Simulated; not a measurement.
Cd$_{2}$TeSe

```
Cd Te Se
1.0
     4.45168    0.00000    0.00000
     0.00000    4.45168    0.00000
     0.00000    0.00000    6.25515
Cd Te Se
2 1 1
Cartesian
  2.2258 0.0000 4.8051
  0.0000 2.2258 1.4500
  0.0000 0.0000 3.1276
  2.2258 2.2258 0.0000
```

Space group P-4m2; a structure from a database of computed crystals, not necessarily the ambient phase; changed on purpose from its base cell (volume × 0.97, shape and atoms relaxed).

Method: DFT r2SCAN, scalar-relativistic, plane waves, PAW.

Question: What will maps of the valence pseudo-density and electron localisation function show?

Answer: Cd–Te (2.79 Å): ρ is about 0.36 e/Å³ halfway; the ELF is about 0.50 at the midpoint and 0.15 at its lowest between the atoms.

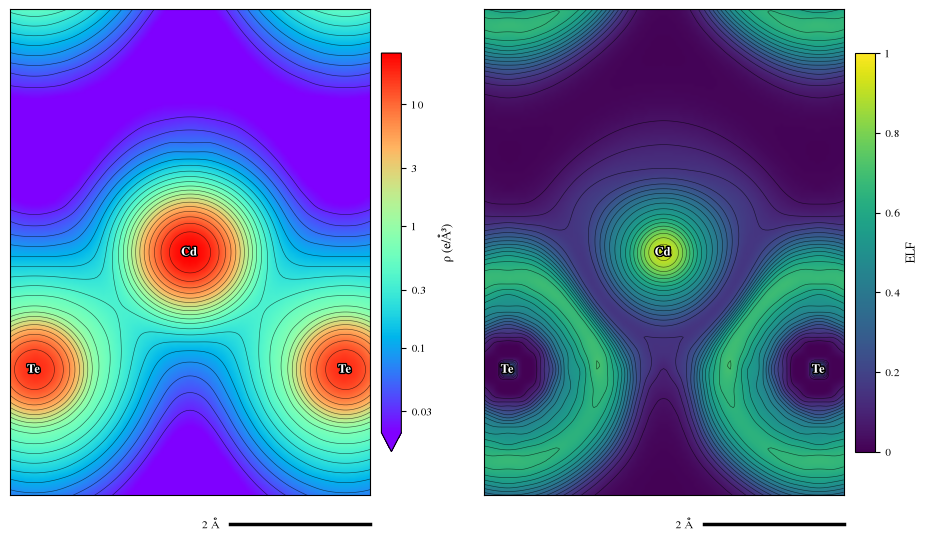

Computed valence pseudo-density and electron localisation function on the (010) plane of the conventional cell, in this order. 

The r2SCAN fixed-volume relaxation behind this (4 atoms in its input) took 5.4 min (wall time) on one thread of Arm Neoverse N1, with a peak memory of 0.75 GiB. The host was shared, so the time is rough. The program was a development build.
